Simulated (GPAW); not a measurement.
# LuBi (P1) in GPAW: single point with PBE

Aim: the single point of LuBi with PBE.

All numbers are computed with GPAW 26.7.0; they aren't measurements. Logs are shortened: lines on timing, memory, paths and dates and some standing lists are left out, and cuts for length are marked. The log counts tension as positive stress, the text compression.

**1. The cell of the first run**

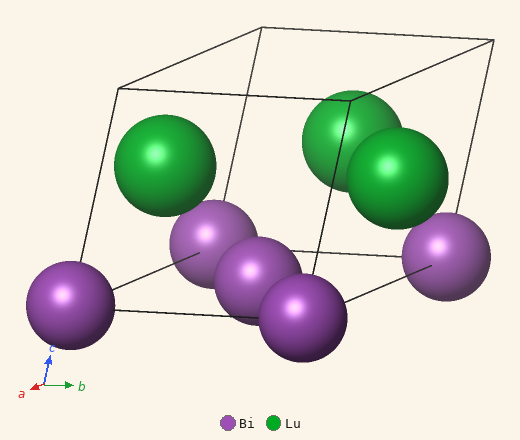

The structure, seen slightly off an axis (bismuth purple, lutetium green).

The cell comes from a database or a generator and needn't be the stable form of this composition.

**2. Single point, PBE (atoms moved at random, drawn with an rms of 0.05 Å)**

File run.py:

```python
from ase.dft.bandgap import bandgap
from ase.io import read, write
from ase.units import GPa
from gpaw import GPAW, PW

atoms = read('POSCAR')

calc = GPAW(mode=PW(800),
            xc='PBE',
            kpts={'size': (8, 8, 8), 'gamma': True},
            occupations={'name': 'fermi-dirac', 'width': 0.05},
            nbands=35,
            convergence={'density': 1e-05, 'energy': 1e-05},
            maxiter=150,
            txt='gpaw.txt')
atoms.calc = calc
energy = atoms.get_potential_energy()
forces = atoms.get_forces()
stress = atoms.get_stress()
calc.write('gs.gpw')
write('result.traj', atoms)
print(f'Energy: {energy:.6f} eV')
print('Forces (eV/A):')
print(forces.round(4))
print('Stress (GPa):', (stress / GPa).round(3))
print('Fermi level:', round(calc.get_fermi_level(), 4), 'eV')
print(f'Gap: {bandgap(calc)[0]:.4f} eV, direct: {bandgap(calc, direct=True)[0]:.4f} eV')
```

File POSCAR:

```
LuBi
1.0
    0.0000000000      3.1019669897      3.1019669897
    3.1019669897      0.0000000000      3.1019669897
    3.1019669897      3.1019669897      0.0000000000
Bi Lu
1 1
Direct
    0.0113500000     -0.0057470000     -0.0029590000
    0.5099000000      0.5068360000      0.4908530000
```

Potentials or basis: GPAW PAW data sets (gpaw-data 1.2.1), pw.

Run with:

```
$ OMP_NUM_THREADS=1 python run.py
```

gpaw.txt:

```text
__  _  _
 | _ |_)|_||  |
 |__||  | ||/\| - 26.7.0

Input parameters:
  mode=PW(ecut=800.0),
  convergence={'density': 1e-05, 'energy': 1e-05},
  kpts=MonkhorstPack(size=(8, 8, 8), gamma=True),
  maxiter=150,
  nbands=35,
  occupations=Occupations(name='fermi-dirac', width=0.05),
  xc=XC(name='PBE')

Diagonalizing LCAO Hamiltonian
Converting LCAO to pw mode

                Lu

       Bi

Atoms  # Å, Bohr magnetons
|   | symbol |         x |        y |        z |    initial magnetic moments |
|---|--------|-----------|----------|----------|-----------------------------|
| 0 |     Bi | -0.027006 | 0.026029 | 0.017380 | ( 0.0000,  0.0000,  0.0000) |
| 1 |     Lu |  3.094798 | 3.104303 | 3.153882 | ( 0.0000,  0.0000,  0.0000) |

Unit cell  # Å
| periodic |        x |        y |        z |  lengths |    angles |
|----------|----------|----------|----------|----------|-----------|
|      yes | 0.000000 | 3.101967 | 3.101967 | 4.386844 | 60.000000 |
|      yes | 3.101967 | 0.000000 | 3.101967 | 4.386844 | 60.000000 |
|      yes | 3.101967 | 3.101967 | 0.000000 | 4.386844 | 60.000000 |

Number of symmetries: 1
Symmetry operations  # r_c * U_cc + t_c -> r_c
|   | kind |            matrix            |
|---|------|------------------------------|
| 0 |  E   |  1, 0, 0,  0, 1, 0,  0, 0, 1 |

BZ-sampling:
  Number of BZ points: 512
  Number of IBZ points: 260

  Monkhorst-Pack size: [8, 8, 8]
  Monkhorst-Pack shift: [0.0625, 0.0625, 0.0625]

K-points  # in reciprocal-cell coordinates
|     |                                coordinates |     weight |
|-----|--------------------------------------------|------------|
|   0 | (  0.00000000,   0.00000000,   0.00000000) | 0.00195312 |
|   1 | (  0.00000000,   0.00000000,   0.12500000) | 0.00390625 |
|   2 | (  0.00000000,   0.00000000,   0.25000000) | 0.00390625 |
|   3 | (  0.00000000,   0.00000000,   0.37500000) | 0.00390625 |
|   4 | (  0.00000000,   0.00000000,   0.50000000) | 0.00195312 |
|   5 | (  0.00000000,   0.12500000,  -0.37500000) | 0.00390625 |
|   6 | (  0.00000000,   0.12500000,  -0.25000000) | 0.00390625 |
|   7 | (  0.00000000,   0.12500000,  -0.12500000) | 0.00390625 |
|   8 | (  0.00000000,   0.12500000,   0.00000000) | 0.00390625 |
|   9 | (  0.00000000,   0.12500000,   0.12500000) | 0.00390625 |
| ... |                                            |            |
| 259 | (  0.50000000,   0.50000000,   0.50000000) | 0.00195312 |

Plane wave coefficients: 3119
Cutoff: 800.0 eV

Spin-components: 1 (collinear spins)
Bands:           35
Projectors:      14
Spin-degeneracy: 2
Datatype:        complex128

Density:
  Valence electrons: 40.0
  Components: 1
  Grid points: [30 30 30]
  Charge: 0.0  # |e|

Potential:
  Grid points: [30 30 30]

species:
  Bi:
    name:    Bismuth
    Z:       83.0
    valence: 15
    core:    68
    charge:  0.0  # [|e|]
    compensation charges:
      type: gauss
      rc: 0.38  # [Å]
      lmax: 2
    cutoffs:
      filter: 2.23  # [Å]
      core: 2.33  # [Å]
    projectors
    | kind |    occ | energy [eV] | rcut [Å] |
    |------|--------|-------------|----------|
    |   6s |  2.000 |     -14.385 |    1.286 |
    |   6p |  3.000 |      -4.580 |    1.275 |
    |   5d | 10.000 |     -27.119 |    1.349 |
    |    s |        |      12.827 |    1.286 |
    |    p |        |      22.631 |    1.275 |
    |    d |        |       0.093 |    1.349 |

    Using partial waves for Bi as LCAO basis

  Lu:
    name:    Lutetium
    Z:       71.0
    valence: 25
    core:    46
    charge:  0.0  # [|e|]
    compensation charges:
      type: gauss
      rc: 0.35  # [Å]
      lmax: 2
    cutoffs:
      filter: 1.17  # [Å]
      core: 1.59  # [Å]
    projectors
    | kind |    occ | energy [eV] | rcut [Å] |
    |------|--------|-------------|----------|
    |   5s |  2.000 |     -61.058 |    1.164 |
    |   6s |  2.000 |      -4.659 |    1.164 |
    |   5p |  6.000 |     -31.661 |    1.164 |
    |   6p |  0.000 |      -1.345 |    1.164 |
    |   5d |  1.000 |      -1.749 |    1.164 |
    |   4f | 14.000 |      -9.614 |    1.164 |
    |    d |        |      25.463 |    1.164 |
    |    f |        |      17.597 |    1.164 |

    Using partial waves for Lu as LCAO basis

Reference energy: -981135.618100  # eV

eigensolver:
  PPCG
  Converge bands: occupied
  niter=2

density mixing:
  MSR1-Mixer
  Pratt-step length: 0.05
  Maximum mixing coefficient: 0.75
  Old densities: 10
  SVD Regularization: 0.005
  Good broyden scale: 1.0
  Trust region scale: 1.0
  Backstep threshold: 4.0
  History deletion threshold: 6.0
  Fourier metric: weight=20.0, sigma=0.015

occupation numbers:
  Fermi-Dirac:
    width: 0.0500  # eV

poisson solver:
  ecut: 6400.0  # eV

xc functional:
  name: PBE with 2 nearest neighbor stencil

convergence criteria:
- Maximum integral of absolute [dens]ity change: 1e-05 electrons / valence electron
- Maximum [total energy] change in last 3 cyles: 1e-05 eV / valence electron
- Maximum integral of absolute [eigenst]ate change: 4e-08 eV^2 / valence electron
maximum number of iterations: 150

SCF iterations
|iter     | |      energy | eigst |  dens |
|---------|-|-------------|-------|-------|
|iter:   1| |  -10.425517 | -0.51 |       |
|iter:   2| |  -10.367513 | -2.59 | -1.48 |
|iter:   3| |  -10.165332 | -1.99 | -1.51 |
|iter:   4| |  -10.172584 | -3.09 | -2.05 |
|iter:   5| |  -10.174834 | -3.60 | -2.42 |
|iter:   6| |  -10.175740 | -4.43 | -2.83 |
|iter:   7| |  -10.175763 | -6.02 | -4.01 |
|iter:   8| |  -10.175765c| -6.83 | -4.35 |
|iter:   9| |  -10.175765c| -8.12c| -5.01c|

Converged in 9 steps
Energy contributions relative to reference atoms: (reference = -981135.618100)

Energy contributions:
  Kinetic:          17.700801
  Coulomb:         -15.124085
  Zero:             -1.583146
  External:          0.000000
  Xc:              -11.167605
  Entropy:          -0.003459
  Spinorbit:         0.000000
  ----------------------------
  Free energy:     -10.177495
  Extrapolated:    -10.175765

dipole moment: (23.673649, 0.379198, 0.351283)  # |e|*Ang

Fermi level: 7.961
Eigenvalues  # (at kpt = [0.000, 0.000, 0.000])
| band index |      eig [eV] | occ [0-2] |
|------------|---------------|-----------|
|          0 |       -49.045 |     2.000 |
|        ... |               |           |
|          9 |        -3.607 |     2.000 |
|         10 |         2.345 |     2.000 |
|         11 |         2.345 |     2.000 |
|         12 |         2.345 |     2.000 |
|         13 |         2.350 |     2.000 |
|         14 |         2.377 |     2.000 |
|         15 |         2.377 |     2.000 |
|         16 |         2.377 |     2.000 |
|         17 |         8.752 |     0.000 |
|         18 |         8.775 |     0.000 |
|         19 |         8.787 |     0.000 |
|         20 |         9.129 |     0.000 |
|         21 |         9.151 |     0.000 |
|         22 |         9.187 |     0.000 |
|         23 |         9.916 |     0.000 |
|         24 |         9.927 |     0.000 |
|        ... |               |           |
|         34 |        23.771 |     0.000 |

No gap
No difference between direct/indirect transitions

Forces  # eV/Ang
|        x |        y |        z |
|----------|----------|----------|
|  0.09138 | -0.10923 |  0.15965 |  # Bi   0
| -0.09160 |  0.10946 | -0.15997 |  # Lu   1

Stress tensor  # eV/Ang^3
|         x |         y |         z |
|-----------|-----------|-----------|
| -0.005684 | -0.000085 |  0.000124 |
| -0.000085 | -0.005764 | -0.000148 |
|  0.000124 | -0.000148 | -0.006065 |

# Writing to gs.gpw (mode='')
```

Wall time 5.6 min (1 thread of Intel Xeon Platinum 8488C (Sapphire Rapids), shared host); peak memory 0.85 GiB.

Results:

* Free energy: -10.1775 eV
* Pressure: 0.9 GPa
* Largest force: 0.214 eV/Å
* Band gap on the k mesh: none (metal or under the smearing width)

Forces in eV/Å, atoms in the order of the input:
```
Bi   0.091 -0.109  0.160
Lu  -0.092  0.109 -0.160
```

Caveat: one-centre terms of the f shell are cut off; spin-orbit coupling is left out, which moves the levels of the heavy elements.
